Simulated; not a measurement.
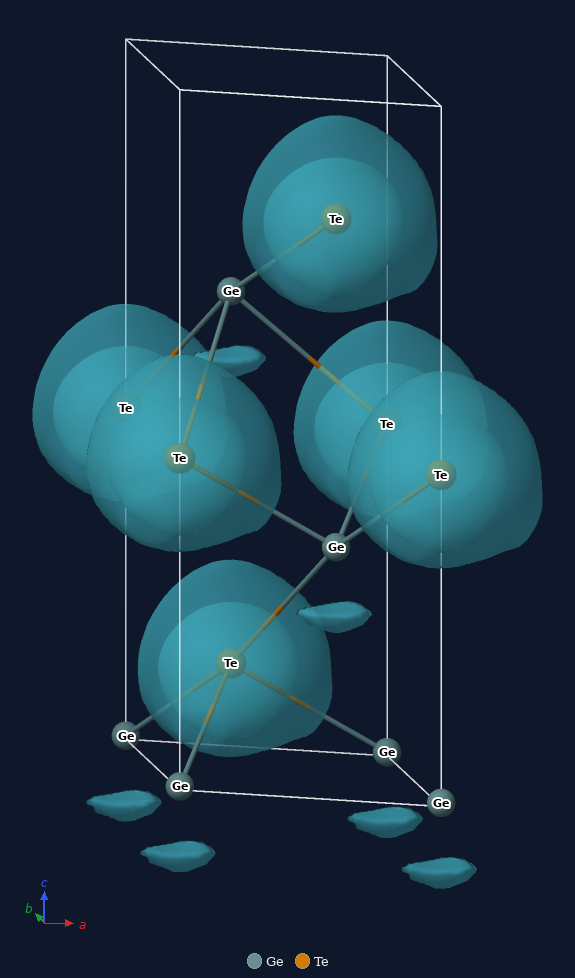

GeTe. Isosurface of the electron localisation function at 0.55 (cyan), seen slightly off an axis. Core shells and regions of very low density are left out. Sticks mark near contacts.

Space group R3m; a structure from a database of computed crystals, not necessarily the ambient phase.

Method: DFT HSE06, scalar-relativistic, plane waves, PAW.

In a PAW calculation such maps are meaningful between the atoms, not at the nuclei.

What do the ELF domains correspond to?

The surface consists of three regions on Te in which the atom's valence shell and bonds are merged and three lobes on Ge, pointing away from the bonds (lone pairs), counted in one cell of 6 atoms. Any copies at cell faces, edges or corners count once. Profiles from the grid: Ge–Te (2.85 Å): the ELF peaks at about 0.70 in the valence shell of Te, 1.3 Å from its nucleus, and is about 0.70 at the midpoint. Ge–Te (3.26 Å): the ELF peaks at about 0.65 in the valence shell of Te, 1.3 Å from its nucleus, and drops to about 0.30 between the two atoms.

Does the calculation give a band gap?

It is gapped, with a Kohn–Sham gap of 0.92 eV on the k-point mesh (the band edges may lie off the mesh, which would make the gap smaller).

Cost: the HSE06 single point behind this (2 atoms in its input) took 4.6 min of wall time on 2 threads of Arm Neoverse V2, with a peak memory of 1.9 GiB. Launch command: `dft run input.yaml --threads 2 --pin off --max-ram 6144MiB --backend cpu --events-out ev --progress --plain --runs-dir out`. The host was shared, and the program was a development build.
